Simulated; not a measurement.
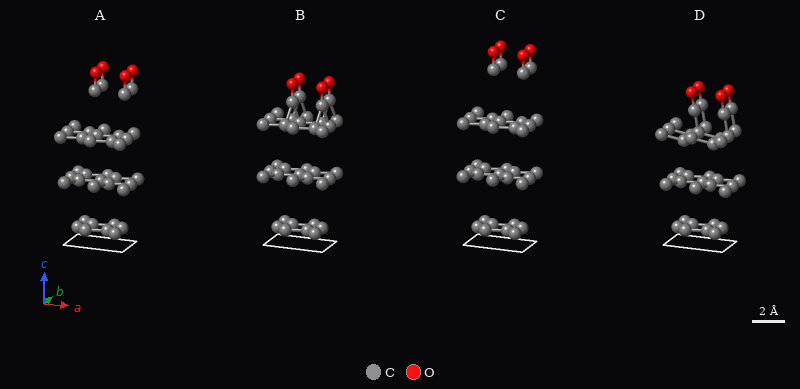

4 geometries from one constrained relaxation of a slab of composition C7O (cut from the R-3m phase), in shuffled order. Style: ball-and-stick. Shown: the 2 × 2 repeat of the cell, outlined in the plane, without the vacuum, slightly off an axis.

Case: CO put at a bridge C-C site. The slab is the (0 0 1) face of C with CO on it. 2 atoms are held fixed.

All numbers below come from an electronic-structure code, DFT PBE+D3(BJ), scalar-relativistic, plane waves, PAW. Settings: plane-wave cutoff 420 eV; k-point mesh 12 × 12 × 1; occupations gaussian; smearing width 0.05 eV; no spin polarisation; dipole correction; atoms relaxed in a fixed cell; force threshold 0.03 eV/Å; at most 70 steps.

Q: Order the frames from highest to lowest energy.

A: B, D, A, C. They are steps 0, 12, 19, 28, at +3.135 eV per cell of the calculation, +2.426 eV per cell of the calculation, +0.209 eV per cell of the calculation relative to the last. The largest moves, 2.06 Å, are those of C and O atoms. Largest moves by element: C 2.06 Å, O 2.04 Å. The cell stays as it was. Among the contacts that change: C–C 1.570 → 3.501 Å, C–C 1.572 → 3.460 Å, C–O 1.150 → 1.134 Å. Near contacts open: C–C (1.57 → 3.46 Å), C–C (1.57 → 3.50 Å). The energy falls by 3.135 eV per cell of the calculation in 27 accepted moves (28 points after the start). Largest force component: 4 eV/Å at the start, 0.0025 eV/Å at the end. The line search rejected the trial step at point 6 of the run, counted from 0. The run took 7.4 min on 1 thread of Intel(R) Xeon(R) Platinum 8488C (Sapphire Rapids), on a shared host, peak memory 0.53 GiB.

Limits of the set-up: the periodic images lie only 2.5 Å apart, so the values are limited by the cell's size.
